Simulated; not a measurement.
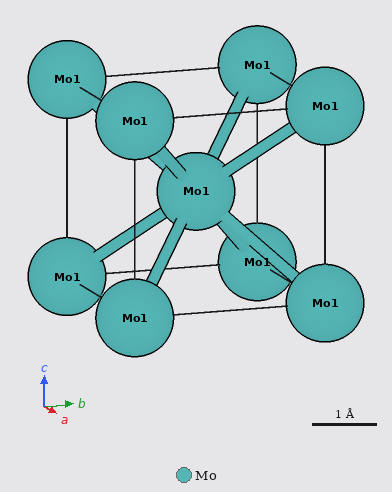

The structure as given in the input (ball-and-stick view of the cell 2 times as large as that of the calculation, set on its symmetry axes, seen slightly off an axis; atoms are numbered from 1 in the order of the input). Near neighbours in the crystal (not all of them lie inside the picture): Mo has 8 Mo at 2.74 Å.

**What a change does: geometry relaxation on Mo**

System: Mo (Im-3m, 1 atom in the cell).
Method of the first run: Kohn-Sham DFT of a periodic cell, BLYP, built-in PAW, no spin polarisation.

The structure derives from a Materials Project entry. Text and figures count atoms from 1; the logs count them from 0 in places.

**Input, the first run**
```yaml
crystal:
  lattice:
    - [-1.5838089719, 1.5838089719, 1.5838089719]
    - [1.5838089719, -1.5838089719, 1.5838089719]
    - [1.5838089719, 1.5838089719, -1.5838089719]
  atoms:
    - { symbol: Mo, position: [0.0, 0.0, 0.0] }
hamiltonian:
  xc: blyp
  pseudopotentials: { kind: paw }
kpoints:
  mp_grid: { grid: [12, 12, 12] }
scf:
  occupations: { method: fermi_dirac, width: 0.05 }
output:
  forces: true
  stress: true
relax:
  f_tol: 0.01
  max_steps: 40
  cell: { stress_tol: 0.05 }
```

Launched with:
```bash
dft run input.yaml --threads 2 --pin off --max-ram 5632MiB --backend cpu --events-out ev --progress --plain --runs-dir out
```

Hardware: 2 threads of Intel Xeon @ 2.70GHz, 189 GiB of memory available, shared host.

**Output, shortened to warnings, some set-up lines, iterations and results (the first run)**
```
Basis set: ecut = 420 eV, 321 PW (Γ), exchange–correlation on 40×40×40 points (8 copies of the dense FFT grid, shifted against one another)
Symmetry: 48 space group operations
k-points: 72 of 1728
Initial density: superposition of atomic densities (neutral atoms: chi_scale 0, normalization atom), corrected by the library's trained network
[...]
SCF iter   1: F=—  HF=-4969.079405 eV  |F-HF|=—  |Δ(HF+E_count)|=         —  Δρ=1.03e-2  dr2=1.82e-2  ethr=1.77e-3  ⟨swp⟩=5.1  Hψ=4716  notcnv=0
SCF iter   2: F=—  HF=-4969.073196 eV  |F-HF|=—  |Δ(HF+E_count)|=   6.21e-3  Δρ=2.18e-3  dr2=2.39e-4  ethr=1.30e-4  ⟨swp⟩=2.8  Hψ=1998  notcnv=0  defer=4
SCF iter   3: F=—  HF=-4969.073366 eV  |F-HF|=—  |Δ(HF+E_count)|=   1.70e-4  Δρ=1.05e-3  dr2=5.62e-5  ethr=1.71e-6  ⟨swp⟩=1.1  Hψ=795  notcnv=0  defer=4
SCF iter   4: F=—  HF=-4969.073424 eV  |F-HF|=—  |Δ(HF+E_count)|=   5.75e-5  Δρ=4.01e-5  dr2=7.61e-8  ethr=4.02e-7  ⟨swp⟩=2.2  Hψ=1073  notcnv=0  defer=4
SCF iter   5: F=-4969.073424 eV  HF=-4969.073424 eV  |F-HF|=2.89e-9  |Δ(HF+E_count)|=   2.38e-7  Δρ=7.22e-6  dr2=4.69e-9  ethr=5.44e-10  ⟨swp⟩=2.0  Hψ=1183  notcnv=0  defer=4
[... 25 lines ...]
SCF iter   3: F=—  HF=-4969.085786 eV  |F-HF|=—  |Δ(HF+E_count)|=   1.82e-5  Δρ=1.45e-5  dr2=3.37e-9  ethr=3.83e-10  ⟨swp⟩=1.0  Hψ=792  notcnv=0
SCF iter   4: F=—  HF=-4969.085787 eV  |F-HF|=—  |Δ(HF+E_count)|=   2.96e-7  Δρ=5.17e-7  dr2=1.09e-11  ethr=2.40e-11  ⟨swp⟩=2.0  Hψ=1168  notcnv=0
SCF iter   5: F=-4969.085787 eV  HF=-4969.085787 eV  |F-HF|=0.00e0  |Δ(HF+E_count)|=  7.55e-11  Δρ=5.86e-8  dr2=4.24e-13  ethr=1.00e-12  ⟨swp⟩=4.9  Hψ=2775  notcnv=0
SCF 5 converged in 5 iterations: F = -4969.085787 eV  dr2 = 4.24e-13
relax step   5: F+E_penalty+E_count = -4969.08578676 eV  Δ(F+E_penalty+E_count) = -9.492e-5 eV  max|allowed force component| = 0.000e0 eV/Å  Δτ_max = 0.0000 Å  P = +0.011 GPa …
basis re-selected at this cell: Δ(F+E_penalty+E_count) = -9.492e-5 eV, ΔP = +0.002 GPa vs the last step (what re-selecting the basis moved, of the pressure what is left beyond the Pulay correction that the steps carried, after the strain that the cell walked since its last selection, with what the …
SCF converged after 5 iterations
Free energy (F): -4969.085787 eV
Harris-Foulkes:  -4969.085787 eV  (|F-HF|=0.00e0)
Internal energy: -4969.083083 eV  (E = F + TS)
E sigma→0 (E₀):  -4969.084435 eV
Entropy (-TS):   -0.002704 eV (-2.704 meV/atom)
Fermi energy:    20.434449 eV
--- Per-component energies (eV) ---
  E_band       = -63.088061
  E_kinetic    = 440.264080
  E_local      = -822.243845  (includes V_loc(G=0)·N_el)
  E_nonlocal   = 142.978544
  E_hartree    = 271.742310
  E_xc         = -179.886524
  E_vxc        = -224.132260  (∫ρ·V_xc dr)
  E_paw        = -3217.726320  (= ΣΔE_a)
  E_vpaw       = -143.439248  (= ΣTr[D̂ρ^β])
  E_aug_tail   = 0.000029  (compensation charges beyond the density's cutoff)
  E_ewald      = -1604.299806
  E_core_change = 0.088450  (= ΣΔE_core)
  E_smearing   = -0.002704  (= −TS)
  E_closure    = 0.000000  (closes the sum)
  Σ components = -4969.085787   (vs F -4969.085787, Δ=0.00e0)
--- Forces (eV/Å), atoms counted from 1 ---
  atom   1  Mo     0.00000000    -0.00000000    -0.00000000
  max |Σ_I F_I| component: 1.23e-32 eV/Å
--- Stress (GPa, compression-positive) ---
        0.010866      -0.000000       0.000000
        0.000000       0.010866       0.000000
       -0.000000       0.000000       0.010866
  P = ⅓ Tr σ = 0.0109 GPa (0.109 kbar)
--- Relaxed structure (4 steps of the walk, 3 accepted, 1 SCFs on fresh bases) ---
  F+E_penalty+E_count = -4969.08578676 eV   max|allowed force component| = 0.000e0 eV/Å   (the final SCF, on the basis selected at the relaxed cell)
  cell:  # Å, volume = 16.4012 Å³
    - [-1.600561124857706, 1.600561124857706, 1.600561124857706]
    - [1.600561124857706, -1.600561124857706, 1.600561124857706]
    - [1.600561124857706, 1.600561124857706, -1.600561124857706]
  atoms:
    - { symbol: Mo, position: [0.0, 0.0, 0.0] }
```

The second run used a changed input.

**The two runs side by side**

| quantity | the first run | the second run |
| --- | --- | --- |
| outcome | converged | converged |
| free energy per atom (eV) | −4969.0858 | −4970.2200 |
| energy per atom, smearing taken to zero (eV) | −4969.0844 | −4970.2188 |
| pressure (GPa) | 0.01 | 0.00 |
| volume per atom (Å³) | 16.40 | 15.67 |
| largest force (eV/Å) | 0.000 | 0.000 |
| SCF iterations | 25 | 22 |
| irreducible k-points | 72 | 72 |
| wall time (shared host) | 2.4 s | 2.4 s |

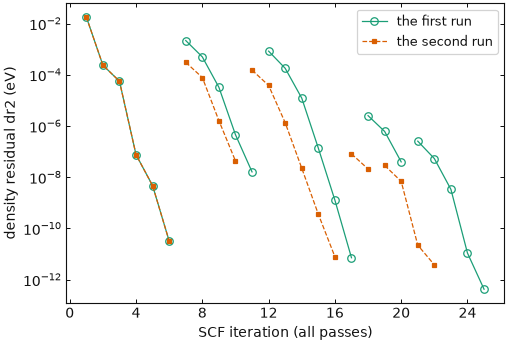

Convergence of the two runs: density residual dr2 against the SCF iteration. A break in a curve parts two SCF passes. The first run takes 25 iterations in all, and the second run takes 22.

Which change of the input explains these differences?

The change (lines with − go, lines with + come):
```diff
+  dispersion: d4
```

The total energies belong to different models, so their difference says nothing on which is more stable or more accurate. The volume per atom goes from 16.40 to 15.67 Å³. The SCF takes 22 iterations over all geometry steps against 25.

**Output, shortened to warnings, some set-up lines, iterations and results (the second run)**
```
Basis set: ecut = 420 eV, 321 PW (Γ), exchange–correlation on 40×40×40 points (8 copies of the dense FFT grid, shifted against one another)
Symmetry: 48 space group operations
k-points: 72 of 1728
Initial density: superposition of atomic densities (neutral atoms: chi_scale 0, normalization atom), corrected by the library's trained network
[...]
SCF iter   1: F=—  HF=-4970.223483 eV  |F-HF|=—  |Δ(HF+E_count)|=         —  Δρ=1.03e-2  dr2=1.82e-2  ethr=1.77e-3  ⟨swp⟩=5.1  Hψ=4716  notcnv=0
SCF iter   2: F=—  HF=-4970.217274 eV  |F-HF|=—  |Δ(HF+E_count)|=   6.21e-3  Δρ=2.18e-3  dr2=2.39e-4  ethr=1.30e-4  ⟨swp⟩=2.8  Hψ=1998  notcnv=0  defer=4
SCF iter   3: F=—  HF=-4970.217444 eV  |F-HF|=—  |Δ(HF+E_count)|=   1.70e-4  Δρ=1.05e-3  dr2=5.62e-5  ethr=1.71e-6  ⟨swp⟩=1.1  Hψ=795  notcnv=0  defer=4
SCF iter   4: F=—  HF=-4970.217502 eV  |F-HF|=—  |Δ(HF+E_count)|=   5.75e-5  Δρ=4.01e-5  dr2=7.61e-8  ethr=4.02e-7  ⟨swp⟩=2.2  Hψ=1073  notcnv=0  defer=4
SCF iter   5: F=-4970.217502 eV  HF=-4970.217502 eV  |F-HF|=2.89e-9  |Δ(HF+E_count)|=   2.38e-7  Δρ=7.22e-6  dr2=4.69e-9  ethr=5.44e-10  ⟨swp⟩=2.0  Hψ=1183  notcnv=0  defer=4
[... 22 lines ...]
SCF iter   2: F=—  HF=-4970.219998 eV  |F-HF|=—  |Δ(HF+E_count)|=   6.00e-7  Δρ=1.26e-5  dr2=6.91e-9  ethr=2.07e-10  ⟨swp⟩=1.5  Hψ=979  notcnv=0
SCF iter   3: F=—  HF=-4970.219998 eV  |F-HF|=—  |Δ(HF+E_count)|=   6.54e-9  Δρ=6.74e-7  dr2=2.23e-11  ethr=4.93e-11  ⟨swp⟩=2.8  Hψ=1249  notcnv=0
SCF iter   4: F=-4970.219998 eV  HF=-4970.219998 eV  |F-HF|=9.09e-13  |Δ(HF+E_count)|=  2.00e-11  Δρ=2.38e-7  dr2=3.80e-12  ethr=1.00e-12  ⟨swp⟩=5.0  Hψ=2848  notcnv=0
SCF 5 converged in 4 iterations: F = -4970.219998 eV  dr2 = 3.80e-12
relax step   5: F+E_penalty+E_count = -4970.21999827 eV  Δ(F+E_penalty+E_count) = +4.030e-5 eV  max|allowed force component| = 0.000e0 eV/Å  Δτ_max = 0.0000 Å  P = +0.003 GPa …
basis re-selected at this cell: Δ(F+E_penalty+E_count) = +4.030e-5 eV, ΔP = -0.001 GPa vs the last step (what re-selecting the basis moved, of the pressure what is left beyond the Pulay correction that the steps carried, after the strain that the cell walked since its last selection, with what the …
SCF converged after 4 iterations
Free energy (F): -4970.219998 eV
Harris-Foulkes:  -4970.219998 eV  (|F-HF|=9.09e-13)
Internal energy: -4970.217600 eV  (E = F + TS)
E sigma→0 (E₀):  -4970.218799 eV
Entropy (-TS):   -0.002398 eV (-2.398 meV/atom)
Fermi energy:    21.523853 eV
--- Per-component energies (eV) ---
  E_band       = -48.418296
  E_kinetic    = 442.206477
  E_local      = -789.395856  (includes V_loc(G=0)·N_el)
  E_nonlocal   = 143.238240
  E_hartree    = 262.121194
  E_xc         = -180.510113
  E_vxc        = -224.984203  (∫ρ·V_xc dr)
  E_paw        = -3217.935925  (= ΣΔE_a)
  E_vpaw       = -143.725421  (= ΣTr[D̂ρ^β])
  E_aug_tail   = 0.000031  (compensation charges beyond the density's cutoff)
  E_ewald      = -1628.869820
  E_disp       = -1.160277  (pairwise vdW)
  E_core_change = 0.088450  (= ΣΔE_core)
  E_smearing   = -0.002398  (= −TS)
  E_closure    = 0.000000  (closes the sum)
  Σ components = -4970.219998   (vs F -4970.219998, Δ=0.00e0)
--- Forces (eV/Å), atoms counted from 1 ---
  atom   1  Mo     0.00000000    -0.00000000     0.00000000
  max |Σ_I F_I| component: 3.39e-32 eV/Å
--- Stress (GPa, compression-positive) ---
        0.003415      -0.000000      -0.000000
        0.000000       0.003415       0.000000
        0.000000      -0.000000       0.003415
  P = ⅓ Tr σ = 0.0034 GPa (0.034 kbar)
--- Relaxed structure (4 steps of the walk, 3 accepted, 1 SCFs on fresh bases) ---
  F+E_penalty+E_count = -4970.21999827 eV   max|allowed force component| = 0.000e0 eV/Å   (the final SCF, on the basis selected at the relaxed cell)
  cell:  # Å, volume = 15.6702 Å³
    - [-1.5764181225099878, 1.5764181225099878, 1.5764181225099878]
    - [1.5764181225099878, -1.5764181225099878, 1.5764181225099878]
    - [1.5764181225099878, 1.5764181225099878, -1.5764181225099878]
  atoms:
    - { symbol: Mo, position: [0.0, 0.0, 0.0] }
```

For both runs: Points of doubt noted for this run: forces on files of another functional.
